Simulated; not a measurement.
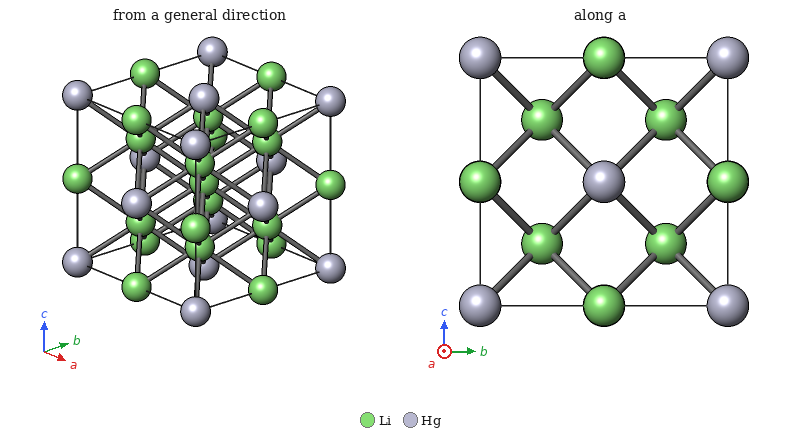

Shown here is a ball-and-stick view of the crystal, taken from a general direction and along the a axis. The edges of the conventional unit cell are marked.

Size of the cell: a = 6.56 Å, b = 6.56 Å, c = 6.56 Å, α = 90.00°, β = 90.00°, γ = 90.00°.

Work out the formula from the picture.

Li3Hg. The cell holds 12 Li, 4 Hg, counting shared atoms by their share.

Give the crystal system and centring.

Face-centred cubic.

State the space group and its number.

Fm-3m (No. 225), with Li on 8c, Li on 4b and Hg on 4a.

Give the prototype.

D0₃ (BiF₃ or Fe₃Al type).

Does the bonding give isolated units, chains, sheets or a framework?

The bonds build a three-dimensional framework.

Origin of the cell: a structure based on an entry of the Crystallography Open Database. Earlier steps of the study may have refined or changed the cell and positions. The program was used for an electronic-structure calculation on it.

Run time: the PBE single point behind this (4 atoms in its input) took 2.4 s (wall time) on 2 threads of AMD EPYC 7R43 (Zen 3), with a peak memory of 0.37 GiB. The host was shared, so the time is rough. The program was a development build.
